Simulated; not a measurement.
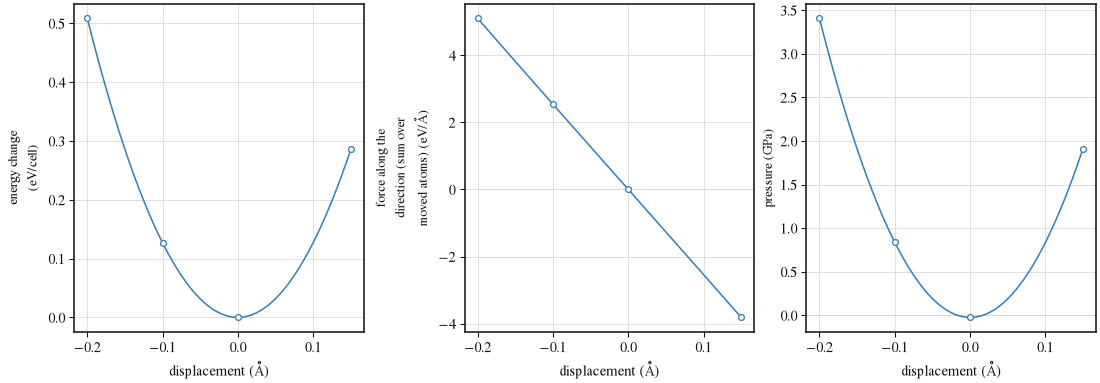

The picture above shows the energy change, force along the direction (sum over moved atoms) and pressure against displacement for B₂Ru, space group Pmmn (No. 59).

The given structure:
```yaml
crystal:
  lattice:
    - [2.85227, 0.00000, 0.00000]
    - [0.00000, 4.62303, 0.00000]
    - [0.00000, 0.00000, 4.02304]
  atoms:
    - { symbol: B, position: [0.00000, 0.80369, 0.36260] }
    - { symbol: B, position: [0.00000, 0.19631, 0.36260] }
    - { symbol: B, position: [0.50000, 0.30369, 0.63740] }
    - { symbol: B, position: [0.50000, 0.69631, 0.63740] }
    - { symbol: Ru, position: [0.00000, 0.00000, 0.84875] }
    - { symbol: Ru, position: [0.50000, 0.50000, 0.15125] }
```

Calculation: all atoms of one element of a crystal moved along a line, all else fixed, by plane-wave density functional theory with PAW datasets, free energies less that of the undisturbed cell, pressure positive in compression; scalar-relativistic. Level: PBEsol, no spin polarisation.

```
       setting                              value
   wave cutoff                             420 eV
        k mesh                           16×10×12
   occupations                           Gaussian
smearing width                            0.15 eV
       k shift             (0, 0, 0) (mesh steps)
         start                            relaxed
 moved element                                 Ru
     direction  (1, 0, 0) (Cartesian unit vector)
```

Does the undistorted structure sit at the bottom of the curve?

Yes: the energy rises on both sides of the starting structure, which is therefore a minimum along this path.

What does the force along the direction (sum over moved atoms) do across the range?

It falls from 5.10 eV/Å at displacement −0.20 Å to −3.82 eV/Å at 0.15 Å, and changes sign near 0.00 Å.

Timing: 4 of the runs behind this (PBEsol single point; inputs of 6 atoms) took 38 to 58 s of wall time each, on one thread of Intel Xeon Platinum 8259CL (Skylake/Cascade Lake). Launch command: `dft run input.yaml --threads 1 --pin off --max-ram 2560MiB --backend cpu --events-out ev --progress --plain --runs-dir out`. The hosts were shared with other jobs. The program was a development build.
